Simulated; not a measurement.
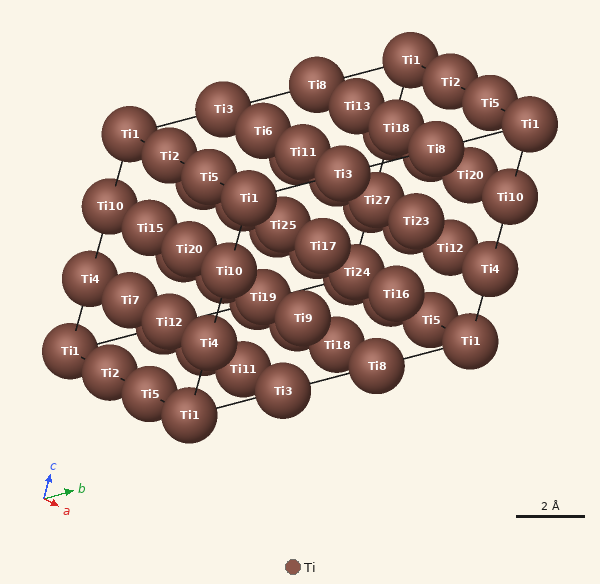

The structure (spheres-only view of the cell of the calculation, seen slightly off an axis; atoms are numbered from 1 in the order of the input). An atom can appear more than once, as a periodic image.

**Ti: a changed input and its effect**

System: Ti (Fm-3m, 27 atoms in the cell, total charge −1).
Method of run 1: DFT, PBE, plane waves, PAW, no spin polarisation.

The structure derives from an entry of the Crystallography Open Database. Text and figures count atoms from 1; the logs count them from 0 in places.

**Input, run 1**
```yaml
crystal:
  lattice:
    - [-6.1680525686, 6.1680525686, 0.0]
    - [-6.1680525686, 0.0, 6.1680525686]
    - [0.0, 6.1680525686, 6.1680525686]
  atoms:
    - { symbol: Ti, position: [0.0, 0.0, 0.0] }
    - { symbol: Ti, position: [0.3333333333, 0.0, 0.0] }
    - { symbol: Ti, position: [0.0, 0.3333333333, 0.0] }
    - { symbol: Ti, position: [0.0, 0.0, 0.3333333333] }
    - { symbol: Ti, position: [0.6666666667, 0.0, 0.0] }
    - { symbol: Ti, position: [0.3333333333, 0.3333333333, 0.0] }
    - { symbol: Ti, position: [0.3333333333, 0.0, 0.3333333333] }
    - { symbol: Ti, position: [0.0, 0.6666666667, 0.0] }
    - { symbol: Ti, position: [0.0, 0.3333333333, 0.3333333333] }
    - { symbol: Ti, position: [0.0, 0.0, 0.6666666667] }
    - { symbol: Ti, position: [0.6666666667, 0.3333333333, 0.0] }
    - { symbol: Ti, position: [0.6666666667, 0.0, 0.3333333333] }
    - { symbol: Ti, position: [0.3333333333, 0.6666666667, 0.0] }
    - { symbol: Ti, position: [0.3333333333, 0.3333333333, 0.3333333333] }
    - { symbol: Ti, position: [0.3333333333, 0.0, 0.6666666667] }
    - { symbol: Ti, position: [0.0, 0.6666666667, 0.3333333333] }
    - { symbol: Ti, position: [0.0, 0.3333333333, 0.6666666667] }
    - { symbol: Ti, position: [0.6666666667, 0.6666666667, 0.0] }
    - { symbol: Ti, position: [0.6666666667, 0.3333333333, 0.3333333333] }
    - { symbol: Ti, position: [0.6666666667, 0.0, 0.6666666667] }
    - { symbol: Ti, position: [0.3333333333, 0.6666666667, 0.3333333333] }
    - { symbol: Ti, position: [0.3333333333, 0.3333333333, 0.6666666667] }
    - { symbol: Ti, position: [0.0, 0.6666666667, 0.6666666667] }
    - { symbol: Ti, position: [0.6666666667, 0.6666666667, 0.3333333333] }
    - { symbol: Ti, position: [0.6666666667, 0.3333333333, 0.6666666667] }
    - { symbol: Ti, position: [0.3333333333, 0.6666666667, 0.6666666667] }
    - { symbol: Ti, position: [0.6666666667, 0.6666666667, 0.6666666667] }
basis:
  ecutwfc: 420
  xc_grid: 2
kpoints:
  mp_grid: { grid: [4, 4, 4], shift: [0.0, 0.0, 0.0] }
hamiltonian:
  xc: pbe
scf:
  occupations: { method: gaussian, width: 0.1 }
output:
  forces: true
  eigenvalues: true
  stress: true
total_charge: -1
```

Launched with:
```bash
dft run input.yaml --threads 4 --pin off --max-ram 10240MiB --backend cpu --events-out ev --progress --plain --runs-dir out
```

Hardware: 4 threads of AMD EPYC (Zen 5), 32 GiB of memory available, shared host.

**Output, shortened to warnings, some set-up lines, iterations and results (run 1)**
```
Basis set: ecut = 420 eV, 9257 PW (Γ), exchange–correlation on 120×120×120 points (8 copies of the dense FFT grid, shifted against one another)
Symmetry: 1296 space group operations
k-points: 8 of 64
Initial density: superposition of atomic densities (neutral atoms scaled as one to the charged cell's electrons: chi_scale 0, normalization atom), corrected by the library's trained network
[...]
SCF iter   1: F=—  HF=-67476.430746 eV  |F-HF|=—  |Δ(HF+E_count)|=         —  Δρ=1.04e-2  dr2=4.82e-1  ethr=1.77e-3  ⟨swp⟩=5.4  Hψ=5875  notcnv=0
SCF iter   2: F=—  HF=-67476.282838 eV  |F-HF|=—  |Δ(HF+E_count)|=   1.48e-1  Δρ=4.25e-3  dr2=8.93e-2  ethr=1.48e-4  ⟨swp⟩=2.0  Hψ=2359  notcnv=0  defer=66
SCF iter   3: F=—  HF=-67476.261352 eV  |F-HF|=—  |Δ(HF+E_count)|=   2.15e-2  Δρ=5.33e-4  dr2=8.40e-4  ethr=2.75e-5  ⟨swp⟩=2.2  Hψ=2211  notcnv=0  defer=66
SCF iter   4: F=—  HF=-67476.262151 eV  |F-HF|=—  |Δ(HF+E_count)|=   7.99e-4  Δρ=1.07e-4  dr2=3.72e-5  ethr=2.58e-7  ⟨swp⟩=3.2  Hψ=3339  notcnv=0  defer=65
SCF iter   5: F=—  HF=-67476.262162 eV  |F-HF|=—  |Δ(HF+E_count)|=   1.09e-5  Δρ=2.70e-5  dr2=2.61e-6  ethr=1.15e-8  ⟨swp⟩=2.0  Hψ=1912  notcnv=0  defer=65
SCF iter   6: F=—  HF=-67476.262162 eV  |F-HF|=—  |Δ(HF+E_count)|=   1.53e-7  Δρ=6.30e-6  dr2=1.94e-7  ethr=8.02e-10  ⟨swp⟩=2.1  Hψ=1896  notcnv=0  defer=65
SCF iter   7: F=-67476.262162 eV  HF=-67476.262162 eV  |F-HF|=8.73e-11  |Δ(HF+E_count)|=   4.12e-8  Δρ=9.85e-7  dr2=3.44e-9  ethr=3.08e-11  ⟨swp⟩=9.9  Hψ=5416  notcnv=0
SCF 1 converged in 7 iterations: F = -67476.262162 eV  dr2 = 3.44e-9
SCF converged after 7 iterations
Free energy (F): -67476.262162 eV
Harris-Foulkes:  -67476.262162 eV  (|F-HF|=8.73e-11)
Internal energy: -67475.986341 eV  (E = F + TS)
E sigma→0 (E₀):  -67476.124251 eV
Entropy (-TS):   -0.275821 eV (-10.216 meV/atom)
Fermi energy:    13.272224 eV
--- Per-component energies (eV) ---
  E_band       = -4230.476928
  E_kinetic    = 7375.768740
  E_local      = -21962.467433  (includes V_loc(G=0)·N_el)
  E_nonlocal   = 224.180108
  E_hartree    = 9028.605270
  E_xc         = -2640.582322
  E_vxc        = -3304.132369  (∫ρ·V_xc dr)
  E_paw        = -28289.786010  (= ΣΔE_a)
  E_vpaw       = -4621.031994  (= ΣTr[D̂ρ^β])
  E_aug_tail   = 0.002815  (compensation charges beyond the density's cutoff)
  E_ewald      = -31211.707510
  E_smearing   = -0.275821  (= −TS)
  E_closure    = -0.000000  (closes the sum)
  E_deformation_potential = -22.527235  (in the stress; not in F)
  Σ components = -67476.262162   (vs F -67476.262162, Δ=0.00e0)
--- Forces (eV/Å), atoms counted from 1 ---
  atom   1  Ti    -0.00000000     0.00000000    -0.00000000
  atom   2  Ti    -0.00000000     0.00000000    -0.00000000
  atom   3  Ti     0.00000000    -0.00000000    -0.00000000
  atom   4  Ti     0.00000000    -0.00000000    -0.00000000
  atom   5  Ti     0.00000000     0.00000000    -0.00000000
  atom   6  Ti    -0.00000000    -0.00000000     0.00000000
  atom   7  Ti     0.00000000     0.00000000    -0.00000000
  atom   8  Ti     0.00000000    -0.00000000    -0.00000000
  atom   9  Ti     0.00000000     0.00000000    -0.00000000
  atom  10  Ti     0.00000000    -0.00000000     0.00000000
  atom  11  Ti     0.00000000    -0.00000000    -0.00000000
  atom  12  Ti     0.00000000    -0.00000000    -0.00000000
  atom  13  Ti     0.00000000    -0.00000000    -0.00000000
  atom  14  Ti     0.00000000    -0.00000000     0.00000000
  atom  15  Ti    -0.00000000    -0.00000000    -0.00000000
  atom  16  Ti     0.00000000     0.00000000    -0.00000000
  atom  17  Ti    -0.00000000     0.00000000     0.00000000
  atom  18  Ti     0.00000000    -0.00000000    -0.00000000
  atom  19  Ti     0.00000000    -0.00000000    -0.00000000
  atom  20  Ti     0.00000000    -0.00000000    -0.00000000
  atom  21  Ti     0.00000000    -0.00000000     0.00000000
  atom  22  Ti     0.00000000    -0.00000000    -0.00000000
  atom  23  Ti    -0.00000000    -0.00000000     0.00000000
  atom  24  Ti     0.00000000     0.00000000     0.00000000
  atom  25  Ti     0.00000000    -0.00000000    -0.00000000
  atom  26  Ti     0.00000000    -0.00000000    -0.00000000
  atom  27  Ti     0.00000000    -0.00000000    -0.00000000
  max |Σ_I F_I| component: 9.15e-25 eV/Å
--- Stress (GPa, compression-positive) ---
[...]
```

For run 2 the input was changed thus:
```diff
-total_charge: -1
+  write_density: true
+  write_potential: true
+  elf: true
+  volumetric_format: npy
```

How does run 2 compare with run 1?

The total energies belong to different systems, so their difference says nothing on which is more stable or more accurate. The pressure goes from −2.27 to 0.05 GPa. A charged cell is computed with a uniform neutralising background, so its energy and pressure depend on the cell and aren't those of a real crystal. The SCF takes 6 iterations against 7.

**Output, shortened to warnings, some set-up lines, iterations and results (run 2)**
```
Basis set: ecut = 420 eV, 9257 PW (Γ), exchange–correlation on 120×120×120 points (8 copies of the dense FFT grid, shifted against one another)
Symmetry: 1296 space group operations
k-points: 8 of 64
Initial density: superposition of atomic densities (neutral atoms: chi_scale 0, normalization atom), corrected by the library's trained network
[...]
SCF iter   1: F=—  HF=-67489.529737 eV  |F-HF|=—  |Δ(HF+E_count)|=         —  Δρ=2.22e-3  dr2=6.70e-3  ethr=1.77e-3  ⟨swp⟩=5.2  Hψ=5844  notcnv=0
SCF iter   2: F=—  HF=-67489.524760 eV  |F-HF|=—  |Δ(HF+E_count)|=   4.98e-3  Δρ=1.30e-3  dr2=3.78e-3  ethr=2.07e-6  ⟨swp⟩=2.6  Hψ=3365  notcnv=0  defer=2
SCF iter   3: F=—  HF=-67489.527998 eV  |F-HF|=—  |Δ(HF+E_count)|=   3.24e-3  Δρ=3.74e-4  dr2=3.90e-4  ethr=1.17e-6  ⟨swp⟩=2.0  Hψ=2569  notcnv=0  defer=2
SCF iter   4: F=—  HF=-67489.527923 eV  |F-HF|=—  |Δ(HF+E_count)|=   7.46e-5  Δρ=1.43e-4  dr2=6.36e-5  ethr=1.20e-7  ⟨swp⟩=3.5  Hψ=3340  notcnv=0  defer=2
SCF iter   5: F=—  HF=-67489.527904 eV  |F-HF|=—  |Δ(HF+E_count)|=   1.87e-5  Δρ=3.60e-5  dr2=5.15e-6  ethr=1.96e-8  ⟨swp⟩=2.5  Hψ=2387  notcnv=0  defer=2
SCF iter   6: F=-67489.527904 eV  HF=-67489.527904 eV  |F-HF|=2.37e-9  |Δ(HF+E_count)|=   7.52e-7  Δρ=5.07e-6  dr2=9.90e-8  ethr=3.09e-11  ⟨swp⟩=11.9  Hψ=10172  notcnv=0
SCF 1 converged in 6 iterations: F = -67489.527904 eV  dr2 = 9.90e-8
SCF converged after 6 iterations
Free energy (F): -67489.527904 eV
Harris-Foulkes:  -67489.527904 eV  (|F-HF|=2.37e-9)
Internal energy: -67489.253869 eV  (E = F + TS)
E sigma→0 (E₀):  -67489.390886 eV
Entropy (-TS):   -0.274035 eV (-10.149 meV/atom)
Fermi energy:    13.259295 eV
--- Per-component energies (eV) ---
  E_band       = -4247.339917
  E_kinetic    = 7356.978868
  E_local      = -21957.932732  (includes V_loc(G=0)·N_el)
  E_nonlocal   = 219.668461
  E_hartree    = 9020.251641
  E_xc         = -2630.865520
  E_vxc        = -3291.329065  (∫ρ·V_xc dr)
  E_paw        = -28285.649890  (= ΣΔE_a)
  E_vpaw       = -4615.238573  (= ΣTr[D̂ρ^β])
  E_aug_tail   = 0.002812  (compensation charges beyond the density's cutoff)
  E_ewald      = -31211.707510
  E_smearing   = -0.274035  (= −TS)
  E_closure    = -0.000000  (closes the sum)
  Σ components = -67489.527904   (vs F -67489.527904, Δ=0.00e0)
--- Forces (eV/Å), atoms counted from 1 ---
  atom   1  Ti     0.00000000     0.00000000     0.00000000
  atom   2  Ti     0.00000000     0.00000000     0.00000000
  atom   3  Ti     0.00000000     0.00000000    -0.00000000
  atom   4  Ti    -0.00000000    -0.00000000    -0.00000000
  atom   5  Ti     0.00000000     0.00000000     0.00000000
  atom   6  Ti     0.00000000    -0.00000000    -0.00000000
  atom   7  Ti    -0.00000000    -0.00000000     0.00000000
  atom   8  Ti     0.00000000     0.00000000    -0.00000000
  atom   9  Ti     0.00000000     0.00000000    -0.00000000
  atom  10  Ti     0.00000000     0.00000000    -0.00000000
  atom  11  Ti    -0.00000000     0.00000000    -0.00000000
  atom  12  Ti     0.00000000     0.00000000     0.00000000
  atom  13  Ti     0.00000000    -0.00000000     0.00000000
  atom  14  Ti     0.00000000    -0.00000000     0.00000000
  atom  15  Ti    -0.00000000     0.00000000     0.00000000
  atom  16  Ti    -0.00000000    -0.00000000     0.00000000
  atom  17  Ti     0.00000000     0.00000000     0.00000000
  atom  18  Ti     0.00000000    -0.00000000     0.00000000
  atom  19  Ti    -0.00000000     0.00000000     0.00000000
  atom  20  Ti    -0.00000000     0.00000000    -0.00000000
  atom  21  Ti     0.00000000     0.00000000    -0.00000000
  atom  22  Ti     0.00000000    -0.00000000     0.00000000
  atom  23  Ti    -0.00000000    -0.00000000     0.00000000
  atom  24  Ti     0.00000000    -0.00000000     0.00000000
  atom  25  Ti     0.00000000     0.00000000    -0.00000000
  atom  26  Ti     0.00000000    -0.00000000     0.00000000
  atom  27  Ti    -0.00000000     0.00000000     0.00000000
  max |Σ_I F_I| component: 1.70e-26 eV/Å
--- Stress (GPa, compression-positive) ---
        0.047771      -0.000000       0.000000
       -0.000000       0.047771       0.000000
[...]
```

**The two runs side by side**

| quantity | run 1 | run 2 |
| --- | --- | --- |
| outcome | converged | converged |
| free energy per atom (eV) | −2499.1208 | −2499.6121 |
| energy per atom, smearing taken to zero (eV) | −2499.1157 | −2499.6071 |
| gap on the mesh (eV) | 0.00 | 0.00 |
| pressure (GPa) | −2.27 | 0.05 |
| largest force (eV/Å) | 0.000 | 0.000 |
| SCF iterations | 7 | 6 |
| irreducible k-points | 8 | 8 |
| plane waves at Γ | 9257 | 9257 |
| wall time (shared host) | 3.4 s | 4.7 s |

For run 1: The cell is charged and computed with a neutralising background, so its energy and pressure depend on the cell and aren't those of a real crystal.
